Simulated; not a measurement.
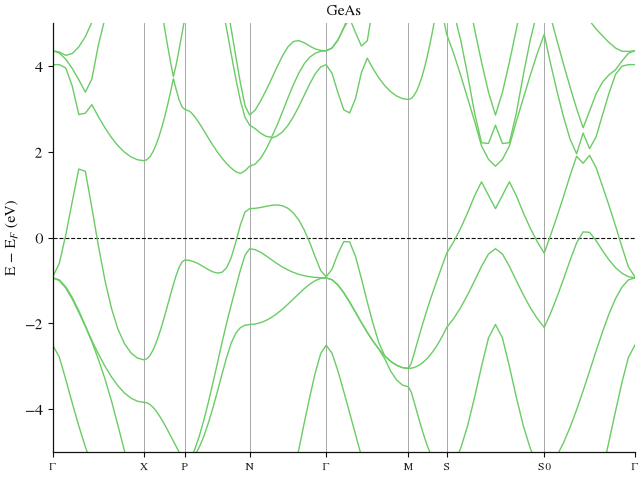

Band structure. Energies are counted from the Fermi level. The path runs straight from each named point to the next.

Question: What lattice type does the k path imply?

Answer: A body-centred tetragonal lattice: the path Γ–X–P–N–Γ–M–S–S0–Γ runs through the special points of its Brillouin zone.

System: GeAs, space group I4mm, 2 atoms in the cell.

```
Ge As
1.0
    -1.85750    1.85750    2.91600
     1.85750   -1.85750    2.91600
     1.85750    1.85750   -2.91600
Ge As
1 1
Direct
  0.00000 0.00000 0.00000
  0.41400 0.41400 0.00000
```

Level of theory: DFT, PBE, PAW with the program's default frozen-core files, scalar-relativistic, no spin polarisation, 14×14×14 k mesh, 420 eV cutoff, Fermi-Dirac smearing of 0.05 eV.

Question: Metal, semiconductor or insulator?

Answer: A metal: 2 bands cross the Fermi level along this path.

Question: Which levels at X lie nearest to the Fermi level?

Answer: At X the nearest levels lie 2.85 eV below and 1.80 eV above the Fermi level.

The atoms aren't at rest in this cell (largest force 0.7 eV/Å), so the relaxed material can differ.

Run time: the run behind this (2 atoms in its input) took 52 s of wall time on one thread of Arm Neoverse V1. Command: `dft run input.yaml --threads 1 --pin off --max-ram 2048MiB --backend cpu --events-out ev --progress --plain --runs-dir out`. The host was shared, and the program was a development build.
